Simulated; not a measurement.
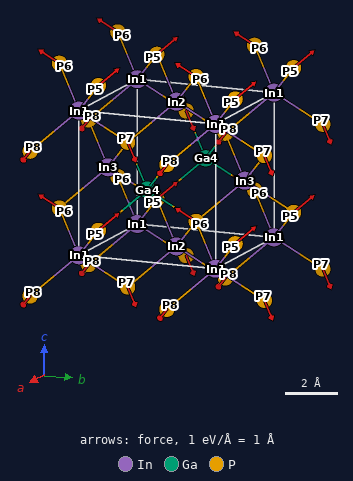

Starting geometry of solid In3GaP4 (set up in P-43m) with the computed forces as red arrows. Style: ball-and-stick. Shown: the cell of the calculation, slightly off an axis.

Case: 1 of 4 In sites taken by Ga, cell and atoms relaxed.

Method: DFT PBEsol, scalar-relativistic, plane waves, PAW. Settings: plane-wave cutoff 420 eV; k-point mesh 6 × 6 × 6; occupations gaussian; smearing width 0.01 eV; no spin polarisation; cell and atoms relaxed; force threshold 0.015 eV/Å; at most 60 steps.

What follows when this structure is relaxed?

Answer. It isn't relaxed: the largest force vector, on P atoms, is 1.14 eV/Å. The atoms end up moving mostly along the starting forces (cosine between the two patterns 1.00). The energy falls by 0.262 eV per cell of the calculation in 2 accepted moves (3 points after the start). Largest force component: 0.66 eV/Å at the start, 0.0015 eV/Å at the end. Pressure: 0.68 GPa at the start and −0.06 GPa at the end. At 1 point the geometry stayed and the basis and grid were re-selected for the new cell (energy shift of less than 0.05 meV per cell of the calculation at most each time). The largest moves, 0.11 Å, are those of P5, P6, P7 and P8. P5 goes along [−1 1 1]. Ga and In stay in place. The cell doesn't change. Near-neighbour distances that change, for instance: Ga4–P5 2.498 → 2.389 Å, In1–P5 2.498 → 2.537 Å. Bond angles that change, for instance: P5–In2–P7 109.5° → 114.1°, In1–P6–In2 109.5° → 107.0°, In1–P6–Ga4 109.5° → 111.8°. The space group stays P-43m (No. 215).

Run time: the PBEsol cell relaxation behind this (8 atoms in its input) took 87 s (wall time) on one thread of Arm Neoverse V1, with a peak memory of 0.46 GiB. The command was `dft run input.yaml --threads 1 --pin off --max-ram 2560MiB --backend cpu --events-out ev --progress --plain --runs-dir out`. The host was shared with other jobs. The program was a development build.
